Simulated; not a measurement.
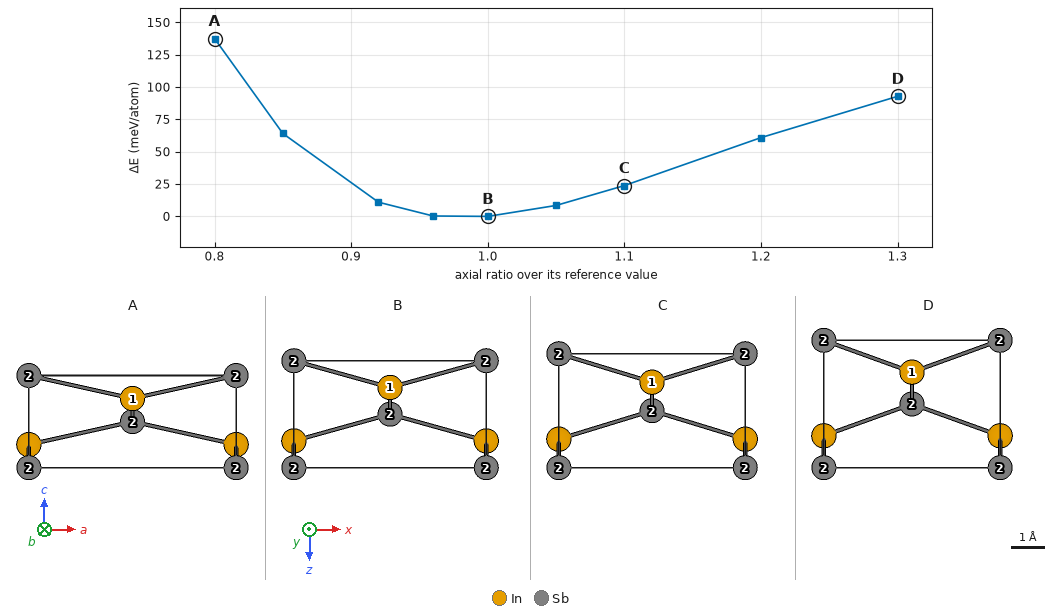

Energy scan for solid InSb (I-4m2), in which the ratio of the cell's length along z to its lengths across, counted as 1 for the reference, is changed at fixed volume (a c/a path), with the atoms kept at their fractional coordinates. x, y and z are the Cartesian axes of the input. The lettered frames are marked on the plot. A ball-and-stick model of the conventional cell (2 times the calculation's cell), seen along the b axis. Lengths and directions refer to the drawn axes.

Theory: DFT LDA, scalar-relativistic, plane waves, PAW. Set-up: plane-wave cutoff 420 eV; k-point mesh 22 × 22 × 22; occupations gaussian; smearing width 0.15 eV; no spin polarisation. Energies (free energies at the smearing named) are counted from the cell as listed in its source, which wasn't relaxed.

**Read off the main features of the energy profile.**

The lowest computed point lies at the relative ratio 1.00 (0.0 meV/atom). The end points stand at 137.6 meV/atom (0.80) and 92.9 meV/atom (1.30). The unrelaxed reference is under a pressure of −4.2 GPa. The distortion keeps the space group I-4m2. At the relative ratio 1.30 the cell of the drawing goes a 5.889 → 5.396 Å, b 5.889 → 5.396 Å, c 3.273 → 3.898 Å.

The computed points:

```csv
axial ratio over its reference value,ΔE (meV/atom)
0.80,137.6
0.85,64.1
0.92,11.0
0.96,0.3
1.00,0.0
1.05,8.5
1.10,23.8
1.20,60.9
1.30,92.9
```

Run times: 9 of the runs behind this (LDA single point; inputs of 2 atoms) needed 50 to 58 s of wall time each (median 54 s), on one thread of AMD EPYC 7R43 (Zen 3). Launch command: `dft run input.yaml --threads 1 --pin off --max-ram 2560MiB --backend cpu --events-out ev --progress --plain --runs-dir out`. The hosts were shared, and the program was a development build.
